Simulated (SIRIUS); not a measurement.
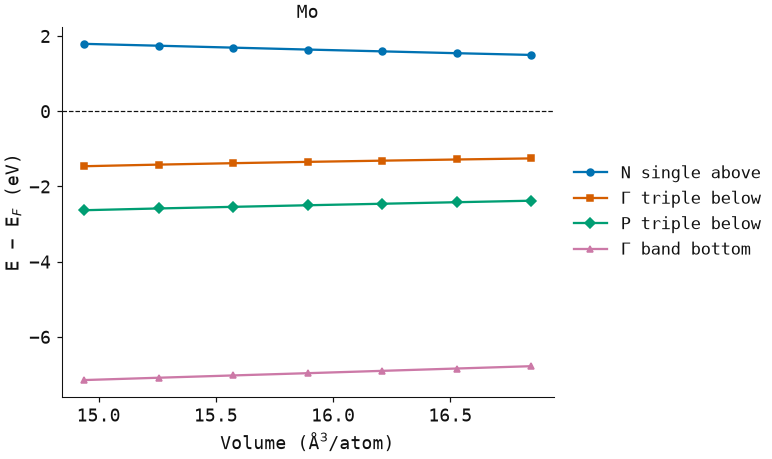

Levels at named k points against volume, from the Fermi level of each run. Each is named by its point, its degeneracy (spin aside) and its side of the Fermi level at the middle volume, where it is the nearest level on that side; the band bottom is the lowest valence level above the core-like shells.

System: bcc Mo, space group Im-3m, 1 atom in the primitive cell. The cell is scaled at fixed shape and fractional positions; at the middle volume, cubic a = 3.168 Å. Computed with SIRIUS 7.12.0: BLYP, all-electron FP-LAPW, no spin polarisation, no spin-orbit coupling, 12×12×12 k mesh, Fermi-Dirac smearing of 0.05 eV.

### How does each level move against the Fermi level from 14.94 Å³/atom to 16.85 Å³/atom?

N single above goes from +1.79 to +1.50 eV, Γ triple below goes from −1.47 to −1.26 eV, P triple below goes from −2.63 to −2.38 eV and Γ band bottom goes from −7.15 to −6.78 eV.

### How does the occupied bandwidth scale with volume?

The Fermi level lies 7.15 eV above the band bottom at the smallest volume and 6.78 eV at the largest, a power law of about V^−0.44.

### Does any of these levels cross the Fermi level?

No: each stays on its side over the whole range; the nearest approach is 1.26 eV.

| volume | N single above (eV) | Γ triple below (eV) | P triple below (eV) | Γ band bottom (eV) |
| --- | --- | --- | --- | --- |
| 14.94 Å³/atom | 1.79 | −1.47 | −2.63 | −7.15 |
| 15.26 Å³/atom | 1.74 | −1.42 | −2.59 | −7.09 |
| 15.57 Å³/atom | 1.69 | −1.38 | −2.54 | −7.03 |
| 15.89 Å³/atom | 1.64 | −1.35 | −2.50 | −6.97 |
| 16.21 Å³/atom | 1.59 | −1.32 | −2.46 | −6.91 |
| 16.53 Å³/atom | 1.54 | −1.29 | −2.42 | −6.84 |
| 16.85 Å³/atom | 1.50 | −1.26 | −2.38 | −6.78 |

The Fermi level is that of this mesh and smearing.

Run times: 7 timed runs behind this (BLYP equation of state) needed 24 to 25 s of wall time each (median 24 s), on one thread of Arm Neoverse V1. The hosts were shared with other jobs, which can slow a run.
